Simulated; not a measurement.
ZnNi: several calculations on one system

## 1. Vibrations

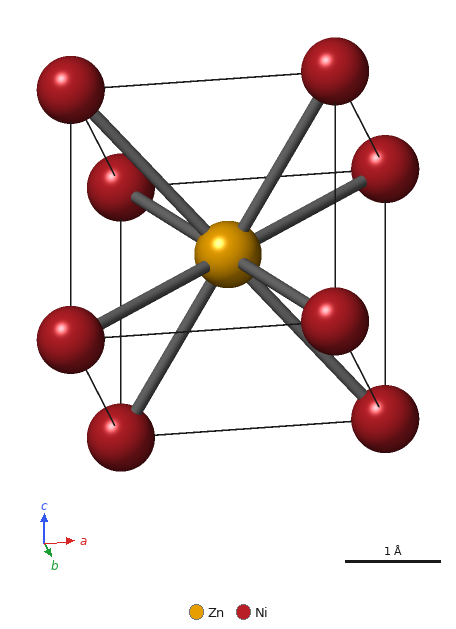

Lattice vibrations of solid ZnNi relaxed at 2 GPa, at the zone centre. A ball-and-stick model of the cell of the calculation, seen from a free direction.

The calculation used an electronic-structure code, DFT PBEsol, scalar-relativistic, plane waves, PAW.

Input
```yaml
crystal:
  lattice:
    - [2.8321205762, 0.0, 0.0]
    - [0.0, 2.8321205762, 0.0]
    - [0.0, 0.0, 2.8321205762]
  atoms:
    - { symbol: Zn, position: [0.5, 0.5, 0.5] }
    - { symbol: Ni, position: [0.0, 0.0, 0.0] }
basis:
  ecutwfc: 420
kpoints:
  mp_grid: { grid: [14, 14, 14] }
hamiltonian:
  xc: pbesol
scf:
  occupations: { method: fermi_dirac, width: 0.15 }
output:
  eigenvalues: true
phonons:
  method: dfpt
  eigenvectors: true
```

Command:
```bash
dft run input.yaml --threads 1 --pin off --max-ram 3072MiB --backend cpu --events-out ev --progress --plain --runs-dir out
```

The frequencies depend somewhat on the k-mesh and the smearing.

Which optical modes does it have, at what frequencies, and is it stable there?

The calculation's cell holds 2 atoms, so there are 3 optical modes, in 1 level. The optical modes span T₁u. No level is unstable.

```tsv
level	symmetry	frequency (cm⁻¹)	activity
1	T₁u	257	infrared-active
```

The crystal is a metal, so free carriers screen the infrared response.

The displacement patterns (one member of each degenerate set):

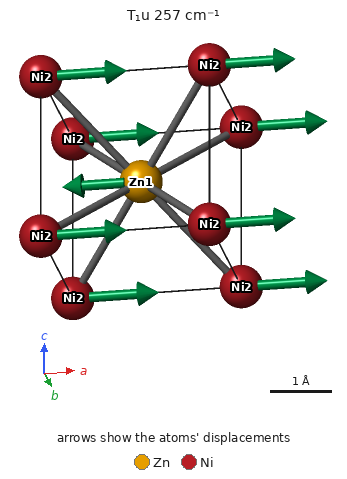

Limits of the set-up: an element that often carries a moment was run without spin polarisation.

## 2. One mode

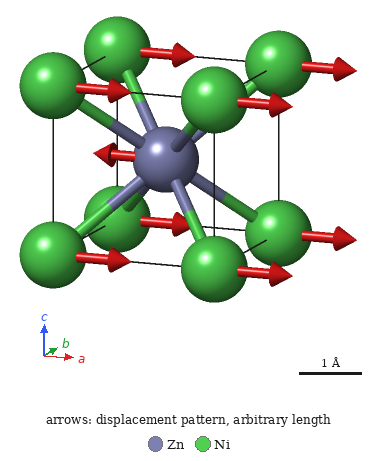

One vibrational mode of solid ZnNi relaxed at 6 GPa at the zone centre. The red arrows give the relative displacements of the atoms. The picture is a ball-and-stick view of the cell of the calculation, seen slightly off an axis.

Level of theory: DFT PBEsol, scalar-relativistic, plane waves, PAW.

Input file:
```yaml
crystal:
  lattice:
    - [2.8123045939, 0.0, 0.0]
    - [0.0, 2.8123045939, 0.0]
    - [0.0, 0.0, 2.8123045939]
  atoms:
    - { symbol: Zn, position: [0.5, 0.5, 0.5] }
    - { symbol: Ni, position: [0.0, 0.0, 0.0] }
basis:
  ecutwfc: 420
kpoints:
  mp_grid: { grid: [14, 14, 14] }
hamiltonian:
  xc: pbesol
scf:
  occupations: { method: fermi_dirac, width: 0.15 }
output:
  eigenvalues: true
phonons:
  method: dfpt
  eigenvectors: true
```

Launched with:
```bash
dft run input.yaml --threads 1 --pin off --max-ram 3072MiB --backend cpu --events-out ev --progress --plain --runs-dir out
```

The frequencies depend somewhat on the k-mesh and the smearing.

### Describe the mode and give its frequency.

This is the T₁u mode (triply degenerate; one member of the set is drawn) at 8.03 THz, the only optical level, infrared-active by symmetry. The Ni sublattice moves against the Zn sublattice, along a; the kinetic energy is shared as Ni 53 %, Zn 47 %. The crystal is a metal, so free carriers screen the infrared response.

Limits of the set-up: an element that often carries a moment was run without spin polarisation.

## 3. One mode

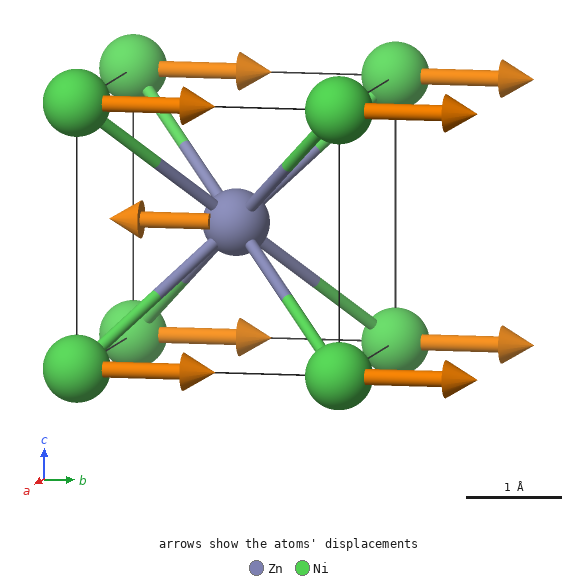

One vibrational mode of a crystal of ZnNi at 0.98 times its rest volume at the zone centre. The orange arrows give the relative displacements of the atoms. A ball-and-stick model of the cell of the calculation, seen slightly off an axis.

All numbers below come from an electronic-structure code, DFT PBEsol, scalar-relativistic, plane waves, PAW. Set-up: plane-wave cutoff 420 eV; k-point mesh 14 × 14 × 14; occupations fermi dirac; smearing width 0.15 eV; no spin polarisation.

The frequencies depend somewhat on the k-mesh and the smearing.

Describe the mode and give its frequency.

This is the T₁u mode (triply degenerate; one member of the set is drawn) at 261 cm⁻¹, the only optical level, infrared-active by symmetry. The Ni sublattice moves against the Zn sublattice, along b; the kinetic energy is shared as Ni 53 %, Zn 47 %. The crystal is a metal, so free carriers screen the infrared response.

Limits of the set-up: an element that often carries a moment was run without spin polarisation.

## 4. Softest mode

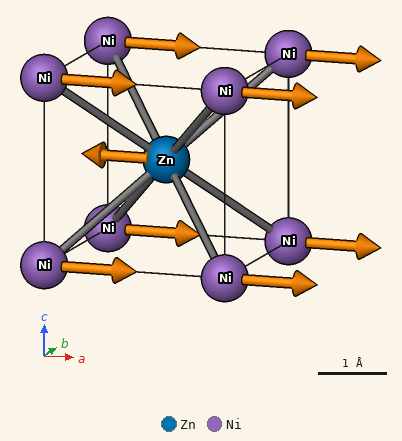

The lowest optical mode of crystalline ZnNi, space group Pm-3m (No. 221), at the zone centre. Displacements are drawn as orange arrows; their common scale and sign are arbitrary. The picture is a ball-and-stick view of the cell of the calculation, seen slightly off an axis.

The calculation used DFT PBEsol, scalar-relativistic, plane waves, PAW. (plane-wave cutoff 420 eV; k-point mesh 14 × 14 × 14; occupations fermi dirac; smearing width 0.15 eV; no spin polarisation)

The frequencies depend somewhat on the k-mesh and the smearing.

### Is this crystal at a minimum with respect to the drawn distortion?

Yes: this softest mode has a real frequency, and so have all others here. That speaks for this wave vector alone: the rest of the zone wasn't checked in this run. This is the T₁u mode (triply degenerate; one member of the set is drawn) at 251 cm⁻¹, the only optical level, infrared-active by symmetry. The Ni sublattice moves against the Zn sublattice, along a; the kinetic energy is shared as Ni 53 %, Zn 47 %. The crystal is a metal, so free carriers screen the infrared response.

Limits of the set-up: an element that often carries a moment was run without spin polarisation.

## 5. Softest mode

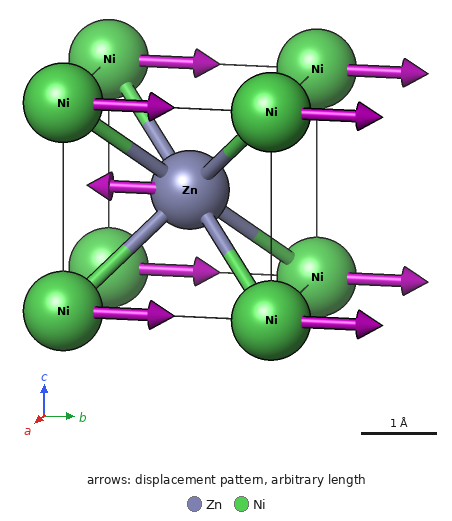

The lowest optical mode of a crystal of ZnNi at 1.02 times its rest volume, space group Pm-3m (No. 221), at the zone centre. The purple arrows are the displacements of the atoms (eigenvector over the root of the mass), of arbitrary overall length and sign. Style: ball-and-stick. Shown: the cell of the calculation, slightly off an axis.

All numbers below come from DFT PBEsol, scalar-relativistic, plane waves, PAW. (plane-wave cutoff 420 eV; k-point mesh 14 × 14 × 14; occupations fermi dirac; smearing width 0.15 eV; no spin polarisation)

The frequencies depend somewhat on the k-mesh and the smearing.

> Is this crystal at a minimum with respect to the drawn distortion?

Yes: this softest mode has a real frequency, and so have all others here. That speaks for this wave vector alone: the rest of the zone wasn't checked in this run. This is the T₁u mode (triply degenerate; one member of the set is drawn) at 241 cm⁻¹, the only optical level, infrared-active by symmetry. The Ni sublattice moves against the Zn sublattice, along b; the kinetic energy is shared as Ni 53 %, Zn 47 %. The crystal is a metal, so free carriers screen the infrared response.

Limits of the set-up: an element that often carries a moment was run without spin polarisation.

Cost: 5 timed runs behind this (PBEsol phonon) took 30 to 32 s of wall time each (median 32 s), on one thread of Arm Neoverse V2. The hosts were shared, so the times are rough. The program was a development build.
